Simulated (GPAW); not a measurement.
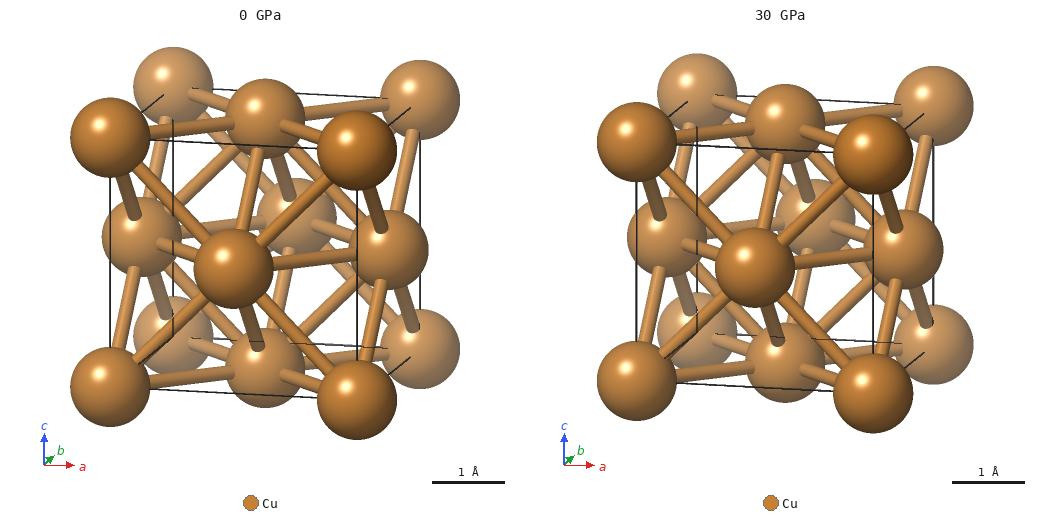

Cu, face-centred cubic (Cu type), space group Fm-3m (No. 225), relaxed (cell and atoms) under a series of hydrostatic pressures; the conventional cell is drawn at the lowest and the highest, to one scale (sticks follow a distance rule). The start was a structure as deposited in the Crystallography Open Database.

Alike in all runs: GPAW 26.7.0; functional PBEsol; potentials PAW data sets generated in the run's folder for this functional; cutoff 600 eV; k mesh 13 × 13 × 13 on the run's cell of 1 atom; occupations fermi-dirac, width 0.05 eV; no spin polarisation; no spin-orbit coupling.

```tsv
pressure (GPa)	volume (Å³/atom)	a (Å)
0.1	11.439	3.577
2.3	11.297	3.562
5.0	11.130	3.544
9.9	10.858	3.515
19.9	?	?
29.8	10.048	3.425
```

**Fit a third-order Birch-Murnaghan equation to the rows given and use it to fill in the volume that is left out.**

The fit gives V0 = 11.45 Å³/atom, B0 = 165 GPa and B0′ = 5.0, which puts the volume at 19.9 GPa at 10.41 Å³/atom. The run gave volume 10.410 Å³/atom; a 3.466 Å.

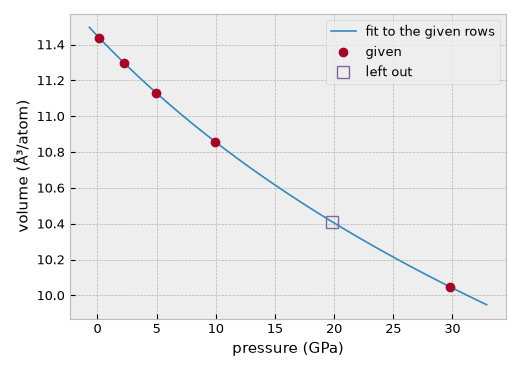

Volume against pressure, with the fit. The structure was kept in its own symmetry, so a change to another phase within this range wouldn't be seen.

Caveat: later steps reuse the first step's grids.

Time and hardware: 6 timed runs behind this (PBEsol cell relaxation) took 32 to 41 s of wall time each (median 40 s), on one thread of Arm Neoverse V1. The hosts were shared with other jobs.
